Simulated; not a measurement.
Sn₁₄S₂₇Cl (cell with a defect)

```
CELL_PARAMETERS angstrom
-1.83425 9.53106 0.00000
-7.33701 -6.35404 0.00000
0.00000 0.00000 11.65268
ATOMIC_POSITIONS crystal
Sn 0.34613 0.67699 0.61734
Sn 0.76190 0.80952 0.62459
Sn 0.47373 0.37946 0.62632
Sn 0.89444 0.52628 0.61734
Sn 0.19197 0.95142 0.62632
Sn 0.62001 0.09770 0.62632
Sn 0.04515 0.22530 0.61734
Sn 0.09524 0.47619 0.12686
Sn 0.52371 0.61894 0.12599
Sn 0.23800 0.19033 0.12598
Sn 0.66662 0.33343 0.12598
Sn 0.95249 0.76192 0.12599
Sn 0.38109 0.90481 0.12598
Sn 0.80951 0.04771 0.12599
Cl 0.09524 0.47619 0.75702
S 0.52234 0.62046 0.75169
S 0.23531 0.19019 0.75285
S 0.66917 0.33612 0.75285
S 0.95097 0.75902 0.75169
S 0.38124 0.90226 0.75285
S 0.81240 0.04909 0.75169
S 0.33387 0.66707 0.25334
S 0.76190 0.80952 0.25283
S 0.47549 0.38056 0.25312
S 0.90436 0.52394 0.25334
S 0.19086 0.95207 0.25312
S 0.61936 0.09594 0.25312
S 0.04748 0.23756 0.25334
S 0.57163 0.85743 0.99885
S 0.00009 0.99980 0.99885
S 0.71400 0.57134 0.99885
S 0.14280 0.71408 0.99929
S 0.42857 0.14286 0.99862
S 0.85735 0.28585 0.99929
S 0.28557 0.42863 0.99929
S 0.86121 0.28916 0.49908
S 0.28227 0.42919 0.49908
S 0.00018 0.99310 0.49343
S 0.42857 0.14286 0.49824
S 0.70721 0.57125 0.49343
S 0.14224 0.71022 0.49908
S 0.57833 0.86422 0.49343
```

Spin-polarised.

Level of theory: DFT PBE+D3(BJ), scalar-relativistic, plane waves, PAW.

In a PAW calculation such maps are meaningful between the atoms, not at the nuclei.

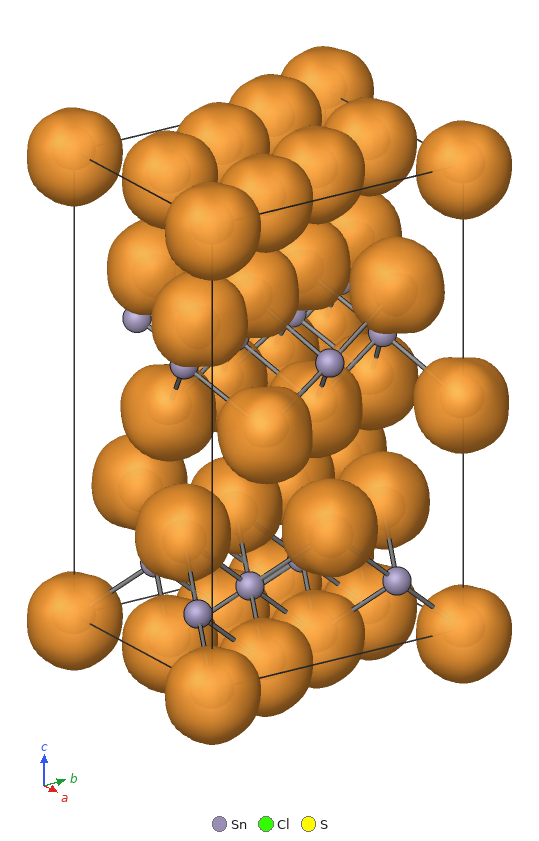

Figure 1. Isosurface of the electron localisation function at 0.7 (orange), seen slightly off an axis. Only the valence region is drawn (cores and ρ < 0.01 e/Å³ removed). Sticks mark near contacts.

What do the ELF domains correspond to?

Answer. At this value the surface marks out one region wrapped around Cl (its valence shell) and 27 regions wrapped around S (the valence shell of each), counted in one cell of 42 atoms. Regions shared between cells count once. Along the contacts the grid gives the following. Sn–S (2.52 Å): the ELF peaks at about 0.85 in the valence shell of S, 0.9 Å from its nucleus, and is about 0.55 at the midpoint. Sn–Cl (2.76 Å): the ELF peaks at about 0.85 in the valence shell of Cl, 0.8 Å from its nucleus, and drops to about 0.20 between the two atoms; no shared electron pair shows on this line.

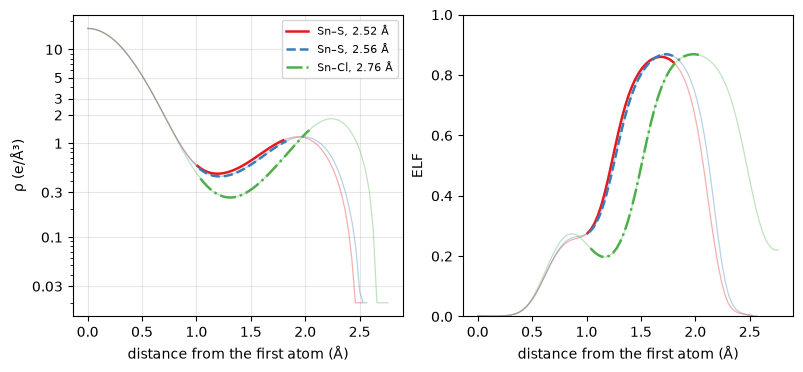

Figure 2. Valence electron density and electron localisation function along straight lines between neighbouring atoms. Thin, pale parts lie inside the atomic spheres.

What can be read from the curves?

Answer. Sn–S (2.52 Å): ρ is about 0.48 e/Å³ halfway; the ELF peaks at about 0.85 in the valence shell of S, 0.9 Å from its nucleus, and is about 0.55 at the midpoint.
Sn–S (2.56 Å): ρ at the midpoint is about 0.45 e/Å³; the ELF peaks at about 0.85 in the valence shell of S, 0.8 Å from its nucleus, and is about 0.55 at the midpoint.
Sn–Cl (2.76 Å): the density is about 0.27 e/Å³ at the midpoint; the ELF peaks at about 0.85 in the valence shell of Cl, 0.8 Å from its nucleus, and drops to about 0.20 between the two atoms (no shared electron pair shows on this line).

Metal or insulator at this level of theory?

Answer. It has no gap at the Fermi level in this calculation.

Cost: the PBE+D3(BJ) relaxation behind this (42 atoms in its input) needed 2.3 min on 4 threads of Intel Xeon 6975P-C (Granite Rapids), with a peak memory of 4.5 GiB. Launch command: `dft run input.yaml --threads 4 --pin off --max-ram 10240MiB --backend cpu --events-out ev --progress --plain --runs-dir out`. The host was shared with other jobs. The program was a development build.
